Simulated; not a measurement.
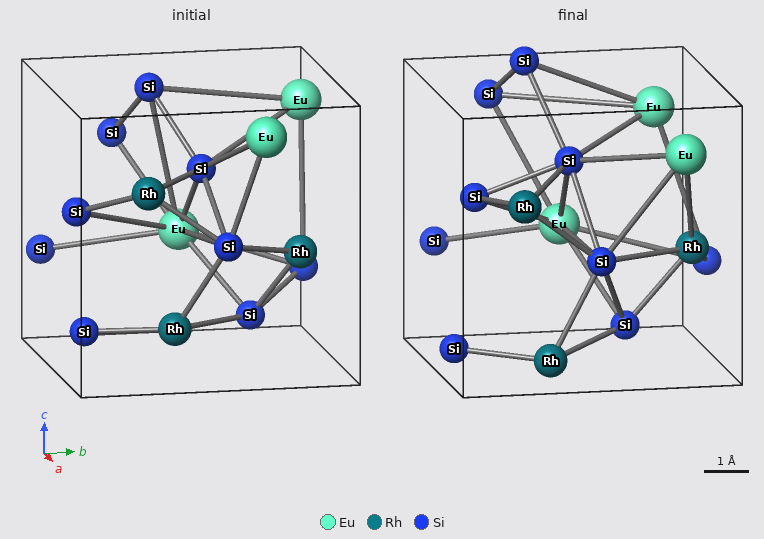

The structure of an amorphous cell of composition EuSi3Rh (coarse preliminary run) before (left) and after (right) a relaxation, at one scale.

The picture is a ball-and-stick view of the cell of the calculation, seen slightly off an axis.

Level of theory: DFT PBE, scalar-relativistic, plane waves, PAW. (plane-wave cutoff 420 eV; k-point mesh 1 × 1 × 1; occupations gaussian; smearing width 0.1 eV; collinear spin; atoms relaxed in a fixed cell; force threshold 0.3 eV/Å; at most 10 steps)

> Summarise the run.

The relaxation stopped without meeting its thresholds, so the last structure isn't shown to be converged. It used up its limit of 10 steps. The largest move is that of an Eu atom, 1.03 Å roughly along [0 2 −1]. By element the largest moves are Eu 1.03 Å, Si 0.94 Å, Rh 0.79 Å. The lattice vectors keep their values. Some distances before and after: Rh–Si 3.696 → 2.397 Å, Eu–Rh 4.341 → 3.057 Å, Eu–Si 3.637 → 4.883 Å, Si–Si 2.948 → 3.996 Å. New near contacts form, among them: Eu–Rh (4.34 → 3.06 Å), Rh–Si (3.70 → 2.40 Å). Near contacts open, among them: Si–Si (2.23 → 3.27 Å). Bond angles that change, for instance: Si–Rh–Si 130.9° → 92.6°, Eu–Si–Rh 75.1° → 111.3°, Si–Rh–Si 159.4° → 124.6°. The energy falls by 642 meV per atom in 9 geometry steps. The largest force component goes from 4.6 to 0.49 eV/Å. Cost: 19 s on 8 threads of Arm Neoverse V1 (shared host), peak memory 0.54 GiB.

Limits of the set-up: the periodic images lie only 6.6 Å apart, so the values are limited by the cell's size; 4f states are treated without a Hubbard U.
